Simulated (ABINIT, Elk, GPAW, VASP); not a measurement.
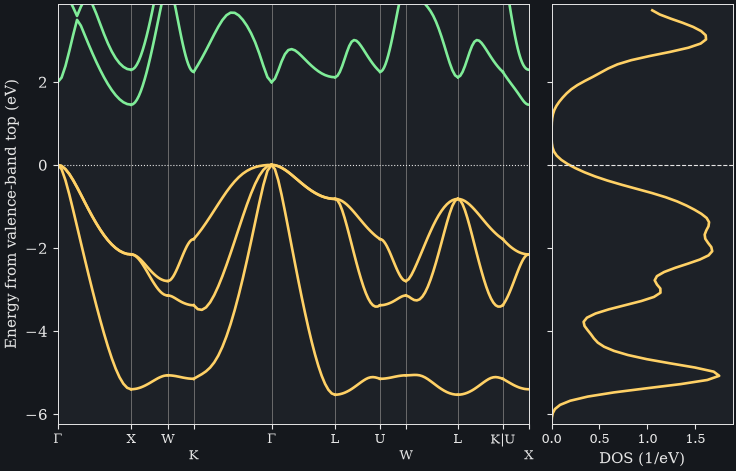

Band structure and density of states. Energies are counted from the top of the valence band. The DOS curve is built from the levels of the k mesh with Gaussians 0.55 eV wide, which also blur the band edges; ripples of that width can come from the mesh.

Q: Which of these calculations gave it?
A. bcc W, space group Im-3m (No. 229), 1 atom in the primitive cell, volume scaled by a factor 0.85 (cubic a = 2.998 Å); PBEsol
B. wurtzite GaP, space group P6_3mc (No. 186), 4 atoms in the cell (a = 3.842 Å, c = 6.333 Å (hexagonal axes)); HCTH407
C. zincblende AlAs, space group F-43m, 2 atoms in the primitive cell (cubic a = 5.677 Å); PBE
D. tetragonally strained zincblende SiC, space group I-4m2, 2 atoms in the primitive cell (a = 3.020 Å, c = 4.538 Å (tetragonal axes)); PBEsol

A: C. The material is gapped. The gap along this path is 1.45 eV and indirect, from the valence-band top at Γ to the conduction-band bottom at X; the smallest direct gap is 1.99 eV, at Γ. Three bands meet at the valence-band top at Γ: it is triply degenerate (spin aside). The direct gaps are 1.99 eV at Γ, 2.93 eV at L and 4.03 eV at K. A face-centred cubic lattice: the path Γ–X–W–K–Γ–L–U–W–L–K|U–X runs through the special points of its Brillouin zone.

Method: PBE, VASP PAW PBE potentials, release 64 (Al, As), no spin polarisation, no spin-orbit coupling, 10×10×10 k mesh, 600 eV cutoff (VASP 6.6.1).

Spin-orbit coupling is left out, which matters for As. LDA, GGA and most meta-GGA functionals understate gaps. The cell was derived from a database entry in an earlier step, so it needn't be the measured one.

Wall time: PBEsol band structure in GPAW (2 atoms), 1.8 min on one thread. The hosts were shared with other jobs, which can slow a run.
